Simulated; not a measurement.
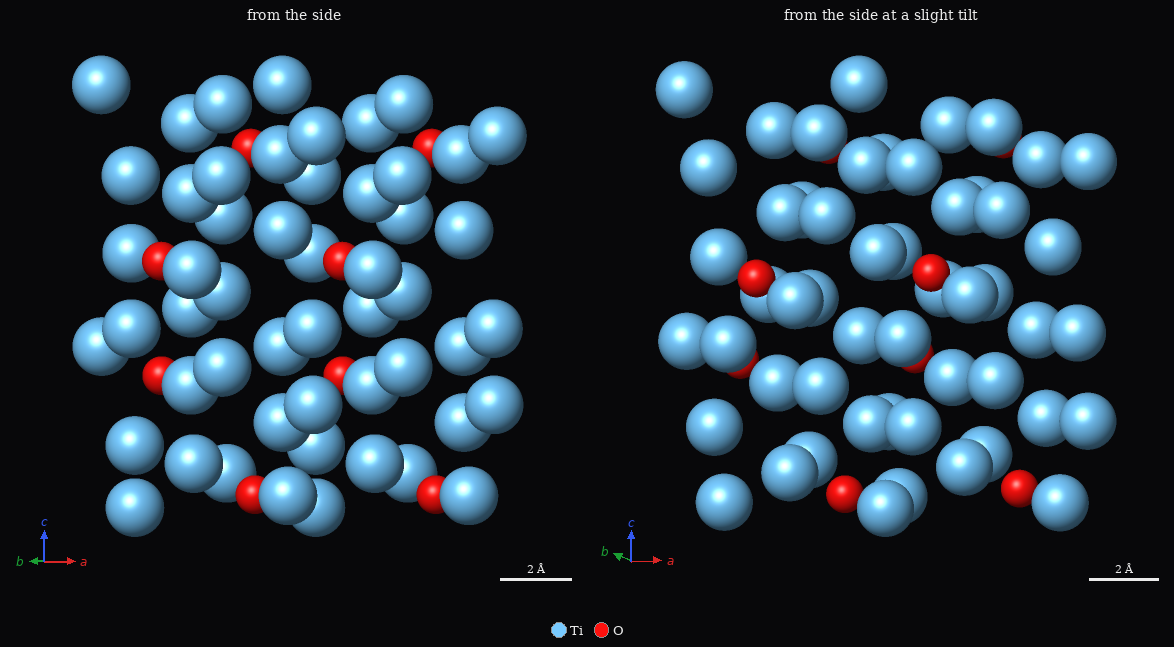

A spheres-only picture of a periodic slab, seen from the side and from the side at a slight tilt. The surface normal points up in side views; the vacuum is left out. 2×1 cells are drawn in the plane, with atoms at the edges repeated.

The cell holds 24 Ti, 4 O. The slab was cut from bulk Ti6O (P-31m).

Question: Estimate the thickness.

Answer: About 12 Å from the lowest to the highest atom.

Question: What facet is shown?

Answer: (1 0 1).

The calculation used DFT PBE, scalar-relativistic, plane waves, PAW, with cutoff 420 eV, a 7×6×1 k-point grid, Gaussian smearing of 0.1 eV, no spin polarisation.

Question: Work functions?

Answer: 3.31 eV at the top and 3.16 eV at the bottom.

The initial geometry was a structure based on an entry of the Crystallography Open Database, from which, or from its relaxed cell, a slab was cut. The atoms were relaxed in a fixed cell with the program, DFT PBE, scalar-relativistic, plane waves, PAW.

Timing: the PBE relaxation behind this (28 atoms in its input) took 28 min of wall time on 4 threads of Arm Neoverse V2, with a peak memory of 4.8 GiB. The host was shared, and the program was a development build.
